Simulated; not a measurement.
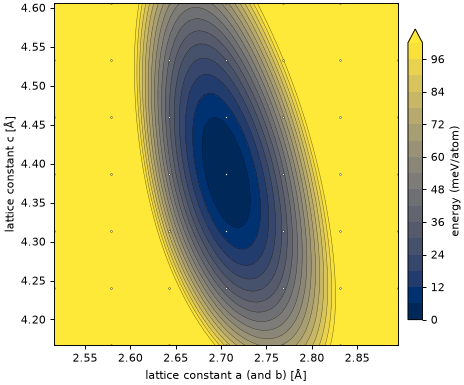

Ir (P6_3/mmc, No. 194; 2 atoms in the cell). The energy is mapped over the lattice constants a and c of the conventional cell. Coordinates scanned: (1) lattice constant a (and b); (2) lattice constant c. Nothing is relaxed (symmetry fixes all fractional coordinates). Grid: 7 × 7 points. Points are written as (first, second). Energies are in meV/atom, from the lowest grid point. These are results of an electronic-structure code, DFT LDA, scalar-relativistic, plane waves, PAW, not measurements. Settings: cutoff 420 eV, k-mesh 18×18×10 in the order of the run's cell vectors, gaussian smearing 0.15 eV, no spin polarisation.

In the figure: filled contours, dots at the grid points, one colour for all values above the top of the scale. Between grid points the surface is interpolated.

Estimate the position of the minimum and the force constants in these coordinates.

Answer. The interpolated minimum is at lattice constant a (and b) ≈ 2.705 Å, lattice constant c ≈ 4.386 Å. The curvatures there are about 44 eV/Å² and 6.3 eV/Å², with a cross term of about 7.7 eV/Å² (per cell of 2 atoms). Round the minimum the valley is somewhat tilted: raising lattice constant a (and b) shifts the best value of lattice constant c downwards (coupling k₁₂/√(k₁₁k₂₂) about 0.5).

Run time: a run of the calculation behind this (2 atoms in its input) took 4.5 min of wall time on one thread of AMD EPYC 7R43 (Zen 3). The command was `dft run input.yaml --threads 1 --pin off --max-ram 2048MiB --backend cpu --events-out ev --progress --plain --runs-dir out`. The host was shared, and the program was a development build.
